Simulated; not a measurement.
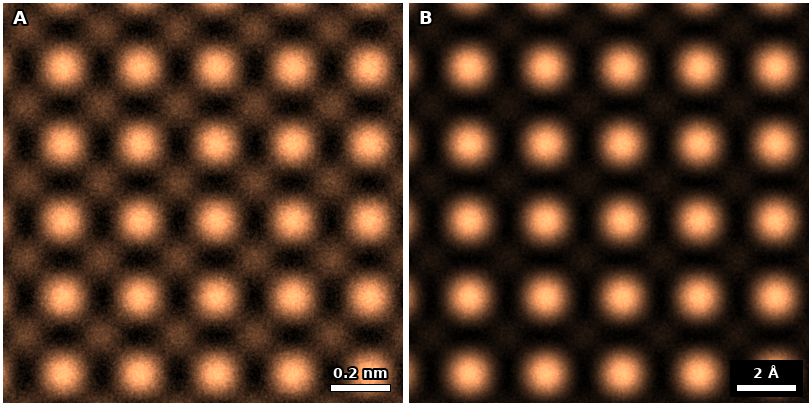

Two simulated images of the same area of NiPt (P4/mmm, No. 123) along [001], with a probe of 1.30 Å. One is incoherent Z contrast (Z^1.6 per atom), the other the projected potential of neutral atoms blurred by the probe (iDPC-like, thin sample). Brightness is counted from the darkest point of the image. Shot noise was added. Atomic positions: the end point of a relaxation with the program, DFT PBEsol, scalar-relativistic, plane waves, PAW.

Which panel is which, and how can one tell?

B is the Z-contrast image and A the potential image. The columns of 1 Ni per repeat reach about 9 % of the brightest peak (1 Pt) in B but about 32 % in A, mainly since the potential grows much more slowly with atomic number.

A run of the PBEsol cell relaxation behind this (2 atoms in its input) took 5 min (wall time) on one thread of Arm Neoverse N1, with a peak memory of 0.58 GiB. The host was shared, and the program was a development build.
